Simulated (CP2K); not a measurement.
## HgF2: 6 runs along one coordinate

System: HgF2 (3 atoms in the cell).
Method: Kohn-Sham DFT of a periodic cell, PBEsol, GTH-PBE with UZH-DZVP basis, no spin polarisation (CP2K 2026.2).

The 6 runs differ only in the geometry, by an even scaling of the cell at fixed fractional positions. The structure derives from an entry of the Crystallography Open Database.

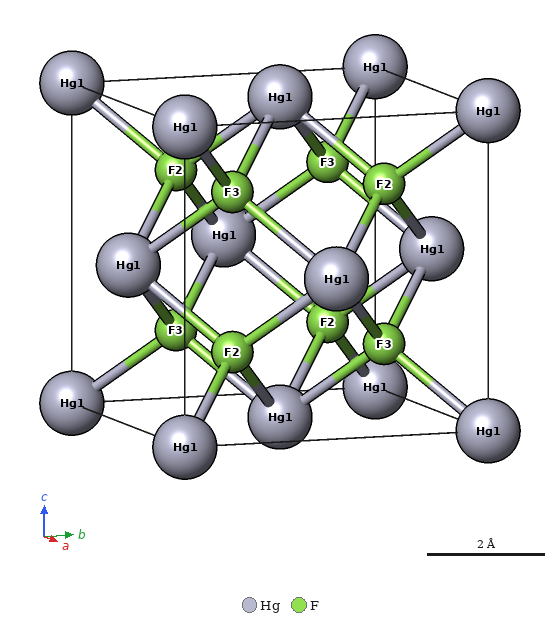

Figure 1. The structure of run 4 (ball-and-stick view of the cell 4 times as large as that of the calculation, set on its symmetry axes, seen slightly off an axis; atoms are numbered from 1 in the order of the input). An atom can appear more than once, as a periodic image.

**Input of run 4**
```
&GLOBAL
  PROJECT hgf2_eos
  RUN_TYPE ENERGY_FORCE
  PRINT_LEVEL LOW
&END GLOBAL
&FORCE_EVAL
  METHOD QS
  STRESS_TENSOR ANALYTICAL
  &DFT
    BASIS_SET_FILE_NAME BASIS_MOLOPT_UZH
    POTENTIAL_FILE_NAME POTENTIAL_UZH
    WFN_RESTART_FILE_NAME previous-RESTART.kp
    &MGRID
      CUTOFF 750
      REL_CUTOFF 60
      NGRIDS 4
    &END MGRID
    &QS
      METHOD GPW
      EPS_DEFAULT 1.0E-9
    &END QS
    &KPOINTS
      SCHEME MONKHORST-PACK 8 8 8
      GAMMA_CENTERED T
      SYMMETRY T
      SYMMETRY_BACKEND SPGLIB
    &END KPOINTS
    &SCF
      SCF_GUESS RESTART
      EPS_SCF 1.0E-6
      MAX_SCF 100
      ADDED_MOS 12
      CHOLESKY OFF
      EPS_EIGVAL 1.0E-7
      &DIAGONALIZATION ON
        ALGORITHM STANDARD
      &END DIAGONALIZATION
      &MIXING ON
        METHOD BROYDEN_MIXING
        ALPHA 0.4
        BETA 1.5
        NBUFFER 8
      &END MIXING
      &SMEAR ON
        METHOD FERMI_DIRAC
        ELECTRONIC_TEMPERATURE [K] 580.226
      &END SMEAR
    &END SCF
    &XC
      &XC_FUNCTIONAL
        &GGA_X_PBE_SOL
        &END GGA_X_PBE_SOL
        &GGA_C_PBE_SOL
        &END GGA_C_PBE_SOL
      &END XC_FUNCTIONAL
    &END XC
    &PRINT
      &KPOINTS ON
      &END KPOINTS
      &MULLIKEN ON
      &END MULLIKEN
      &MO ON
        ENERGIES T
        OCCUPATION_NUMBERS T
        &EACH
          QS_SCF 0
        &END EACH
        ADD_LAST NUMERIC
      &END MO
    &END PRINT
  &END DFT
  &SUBSYS
    &CELL
      A 3.9433151819 0.0000000000 0.0000000000
      B 1.9716575910 3.4150111227 0.0000000000
      C 1.9716575910 1.1383370409 3.2197033635
      PERIODIC XYZ
    &END CELL
    &COORD
      Hg  0.0000000000 0.0000000000 0.0000000000
      F   5.9149727729 3.4150111227 2.4147775226
      F   1.9716575910 1.1383370409 0.8049258409
    &END COORD
    &KIND Hg
      BASIS_SET DZVP-MOLOPT-PBE-GTH-q12
      POTENTIAL GTH-PBE-q12
    &END KIND
    &KIND F
      BASIS_SET DZVP-MOLOPT-PBE-GTH-q7
      POTENTIAL GTH-PBE-q7
    &END KIND
    &PRINT
      &ATOMIC_COORDINATES ON
      &END ATOMIC_COORDINATES
      &CELL ON
      &END CELL
    &END PRINT
  &END SUBSYS
  &PRINT
    &FORCES ON
    &END FORCES
    &STRESS_TENSOR ON
    &END STRESS_TENSOR
  &END PRINT
&END FORCE_EVAL
```

Command:
```bash
OMP_NUM_THREADS=2 cp2k.psmp -i hgf2_eos.inp -o hgf2_eos.out
```

Run 2 differs from it as follows:
```diff
-      A 3.9433151819 0.0000000000 0.0000000000
-      B 1.9716575910 3.4150111227 0.0000000000
-      C 1.9716575910 1.1383370409 3.2197033635
+      A 3.8644276241 0.0000000000 0.0000000000
+      B 1.9322138120 3.3466924935 0.0000000000
+      C 1.9322138120 1.1155641645 3.1552919423
-      F   5.9149727729 3.4150111227 2.4147775226
-      F   1.9716575910 1.1383370409 0.8049258409
+      F   5.7966414361 3.3466924935 2.3664689567
+      F   1.9322138120 1.1155641645 0.7888229856
```

**Results, with one run withheld**

| run | volume per atom (Å³) | free energy per atom, from the lowest run given (meV) | pressure (GPa) | gap on the mesh (eV) |
| --- | --- | --- | --- | --- |
| 1 | 13.319 | 30.97 | 9.89 | 0.66 |
| 2 | 13.603 | ? | ? | ? |
| 3 | 13.886 | 7.12 | 4.30 | 0.67 |
| 4 | 14.453 | 0.00 | −0.10 | 0.67 |
| 5 | 14.736 | 1.82 | −1.93 | 0.68 |
| 6 | 15.019 | 6.70 | −3.55 | 0.68 |

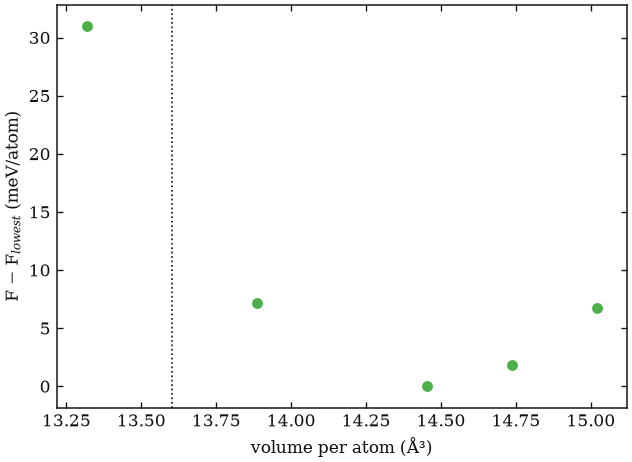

Figure 2. Free energy per atom of the runs given; the dotted line marks run 2.

What should run 2 give?

A cubic polynomial in V^(−2/3) (the Birch–Murnaghan form), fitted to the 5 runs given, misses them by at most 0.02 meV per atom. With x = V^(−2/3) − 0.17005 Å⁻², it reads F = 0.7427 + 1016.3 x + 3.542e+05 x² − 1.0763e+05 x³ (meV per atom). At run 2 it gives 16.72 meV per atom, and the run itself gives 16.14. The slope of the fit gives a pressure −dF/dV of 6.69 GPa there, and the run prints 6.94 GPa. The two needn't agree exactly: the fit is approximate, and the printed stress carries an error of its own. The fit has its minimum at 14.443 Å³ per atom, where V d²F/dV² gives 99.4 GPa: the bulk modulus at this level, since symmetry fixes the shape and the positions. The fit misses that run by 0.58 meV per atom.

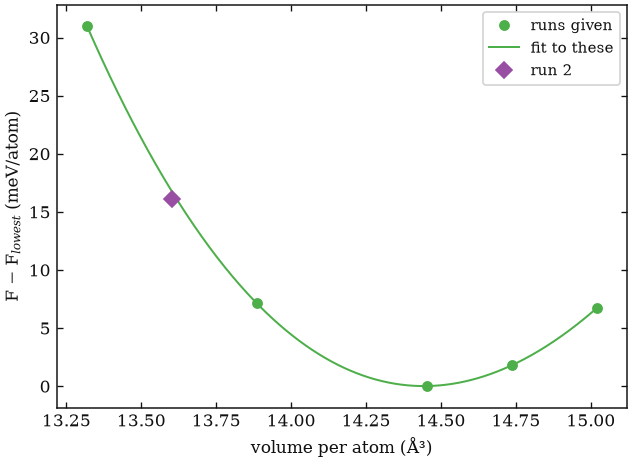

Figure 3. The fit and the withheld run.

**Some lines of the output (run 2)**
```
[...]
 CELL| Volume [angstrom^3]:                                            40.807551
 CELL_REF| Volume [angstrom^3]:                                        40.807551
                        Smear method:                                FERMI_DIRAC
  Step     Update method      Time    Convergence         Total energy    Change
  Fermi energy:                                                 0.13172023764769
  Total energy:                                               -89.35956297965571
  Total energy (extrapolated to T->0):                        -89.35956260506441
 MO| E(Fermi):            0.131720 a.u.          3.584290 eV
```

Notes: Spin–orbit coupling is left out, which matters for Hg.

Time and hardware: 6 timed runs behind this (PBEsol single point; inputs of 3 atoms) took 19 to 24 s of wall time each (median 20 s), on 2 threads of Arm Neoverse V2. The hosts were shared with other jobs.
